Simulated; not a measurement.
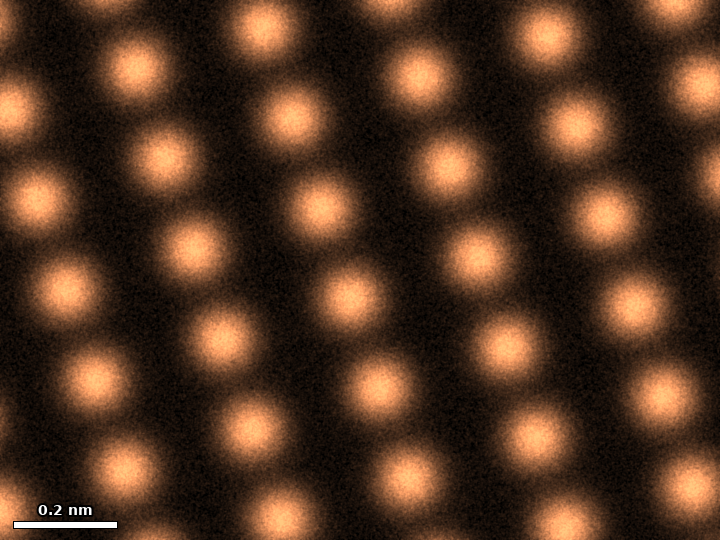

An image along [110] of one of the structures below (computed or model cells, partly hypothetical, each in its standard cell). The image is simulated as a sum over atoms of Z^1.7, blurred by a 0.89 Å probe (no channelling). The probe carries 25 % of its weight in a tail 2.5 times as wide. The display is stretched by a gamma of 0.8; percentages refer to the linear signal. Shot noise was added.

A. Pt
Space group Fm-3m (No. 225). a = 3.988 Å, b = 3.988 Å, c = 3.988 Å, α = 90.00°, β = 90.00°, γ = 90.00°
```tsv
atom	site	symmetry	x	y	z
Pt	4a	m-3m	0.0000	0.0000	0.0000
```

B. Pt
Space group P6_3/mmc (No. 194). a = 2.807 Å, b = 2.807 Å, c = 9.376 Å, α = 90.00°, β = 90.00°, γ = 120.00°
```json
{"atom": "Pt", "site": "2a", "symmetry": "-3m.", "x": "0.0000", "y": "0.0000", "z": "0.0000"}
{"atom": "Pt", "site": "2c", "symmetry": "-6m2", "x": "0.3333", "y": "0.6667", "z": "0.2500"}
```

C. Pt
Space group Pm-3m (No. 221). a = 2.604 Å, b = 2.604 Å, c = 2.604 Å, α = 90.00°, β = 90.00°, γ = 90.00°
```
atom  site  symmetry       x       y       z
  Pt    1a      m-3m  0.0000  0.0000  0.0000
```

D. Pt
Space group Cmcm (No. 63). a = 2.744 Å, b = 6.608 Å, c = 3.755 Å, α = 90.00°, β = 90.00°, γ = 90.00°
| atom | site | symmetry | x | y | z |
| --- | --- | --- | --- | --- | --- |
| Pt | 4c | m2m | 0.5000 | 0.1409 | 0.2500 |

Question: Which of them gives this image?

Answer: C, Pt. Along [110] the projected cells are A 2.44 × 2.44 Å, 109°; B 2.43 × 9.38 Å, 90°; C 1.84 × 2.60 Å, 90°; D 2.53 × 3.76 Å, 90°. The image repeats as C does.

Structure C: the input geometry of an electronic-structure calculation (not necessarily at equilibrium); the starting structure was generated, so it need not be a known form of this composition.

Time and hardware: 4 timed runs behind this took 2.2 to 76 s of wall time each, on 1 to 4 threads of various AMD EPYC and Intel Xeon processors (where recorded). Launch command of the longest: `dft run input.yaml --threads 2 --pin off --max-ram 5120MiB --backend cpu --events-out ev --progress --plain --runs-dir out`. Some hosts were shared with other jobs. The program was a development build.
